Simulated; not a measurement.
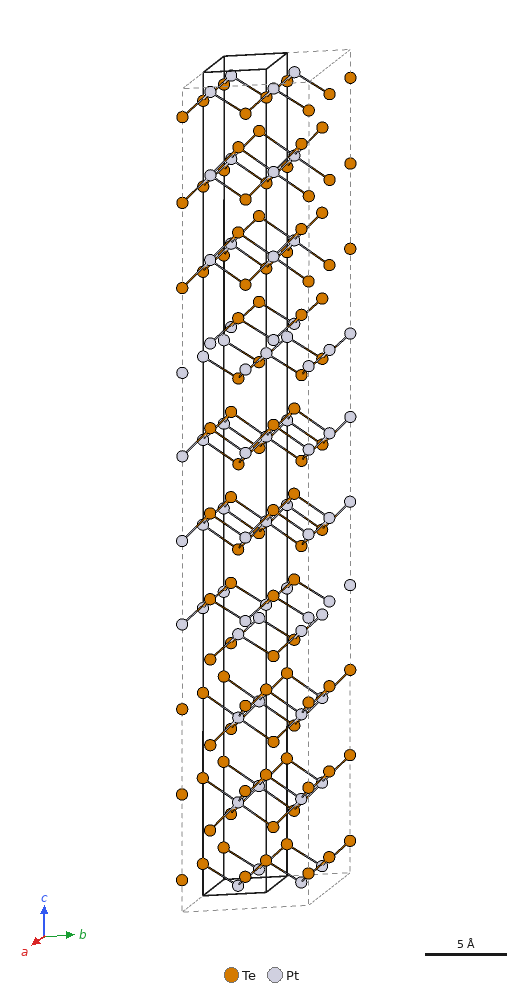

Ball-and-stick representation of a periodic structure, projected slightly off an axis. The drawing covers 2×2×1 cells, and the solid lines enclose one drawn cell (a repeat of the simulation cell).

Treated as bonds: Pt–Te up to 3.39 Å (cut-off distances).

The composition is Te3Pt2.

### To which atoms is each Te bonded?

Each Te has three Pt in a trigonal pyramidal arrangement at about 2.6 to 2.7 Å.

### What extended units do the bonds make?

The contacts within bonding distance build Te2Pt and TePt layers parallel to (001).

Origin of the cell: a structure listed in the Materials Project. Earlier steps of the study may have refined or changed the cell and positions. It was run through an electronic-structure code as a DFT input.

Run time: the PBE single point behind this (10 atoms in its input) took 7.8 s of wall time on 4 threads of Arm Neoverse N1, with a peak memory of 0.9 GiB. The host was shared, and the program was a development build.
